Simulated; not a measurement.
InCuO2, space group R-3m:H (No. 166), a = 3.359 Å, b = 3.359 Å, c = 17.468 Å, α = 90.00°, β = 90.00°, γ = 120.00°

```json
{"site": "In", "Wyckoff": "3b", "x": "0.6667", "y": "0.3333", "z": "0.8333"}
{"site": "Cu", "Wyckoff": "3a", "x": "0.0000", "y": "0.0000", "z": "0.0000"}
{"site": "O", "Wyckoff": "6c", "x": "0.0000", "y": "0.0000", "z": "0.8943"}
```

Origin: coordinates from a relaxation with DFT PBE, scalar-relativistic, plane waves, PAW.

Q: Describe the coordination of In.

A: InO6: a clearly distorted octahedron (coordination number 6, S = 1.27; next best trigonal prism, S = 16.7). Bonds: 6 × In–O 2.21 Å. The next neighbour, not counted, lies at 3.36 Å.

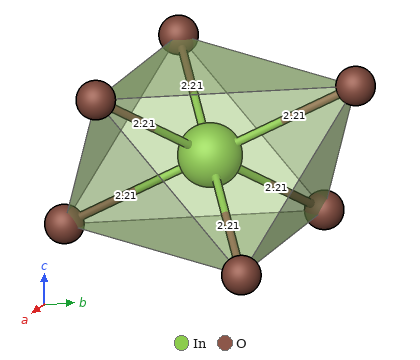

The polyhedron about In. Shape measures S are computed against regular polyhedra or, for capped shapes, the nearer of the equal-edge and equal-bond forms.

Timing: the PBE cell relaxation behind this (4 atoms in its input) took 61 s of wall time on one thread of Arm Neoverse V2, with a peak memory of 0.58 GiB. The host was shared, so the time is rough. The program was a development build.
